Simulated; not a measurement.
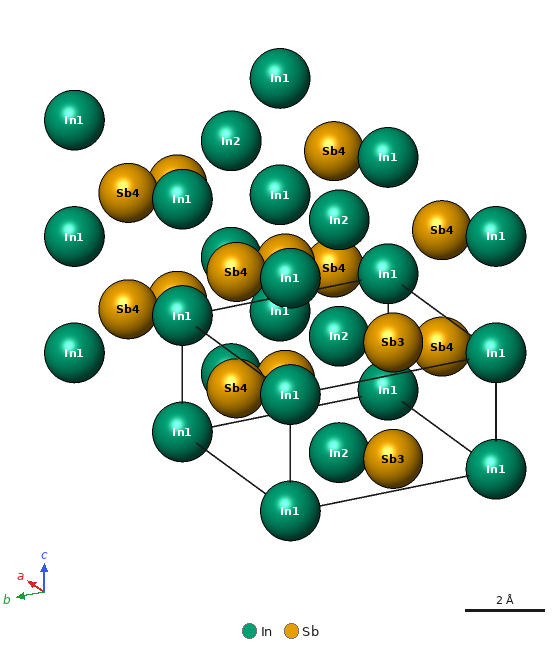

This is a symmetric starting cell of InSb. A spheres-only model of the cell of the calculation, repeated 2 × 1 × 2 with one cell outlined, seen from a free direction.

These are results of an electronic-structure code, DFT PBEsol, scalar-relativistic, plane waves, PAW, not measurements. Set-up: plane-wave cutoff 420 eV; k-point mesh 8 × 8 × 14; occupations gaussian; smearing width 0.1 eV; no spin polarisation.

Change: The cell is strained by +3.6 % along c, +3.1 % along a, +1.8 % along b (volume +8.8 %) and the In atoms are displaced by 0.04 Å relative to the cell: In2 0.04 Å along −c. No relaxation follows. The starting cell wasn't computed here and needn't be at equilibrium, so the pressure needn't be due to the change alone.

Question: What does the calculation give for the changed structure?

Answer: Among the bonded contacts that change: In–In 3.222 → 3.338 Å, Sb–Sb 3.222 → 3.338 Å, In–Sb 3.096 → 3.140 to 3.209 Å. The space group stays Pmmn (No. 59). The pressure is −5.5 GPa (not all of it need come from the change, since the unchanged cell can be under pressure at this level too). The principal stresses (compression positive) are −4.9 GPa along b, −5.5 GPa along c, −6.1 GPa along a. The largest forces, 0.15 eV/Å, act on Sb3 and Sb4; on Sb3 it points along −c. The forces have little in common with the displacements (cosine −0.07).

Drawn alike, the variant:

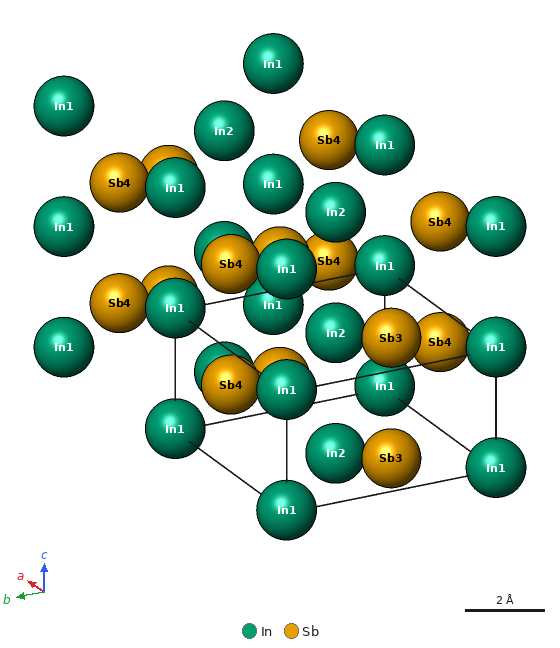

Cost: the PBEsol single point behind this (4 atoms in its input) took 15 s of wall time on one thread (processor not recorded). The program was a development build.
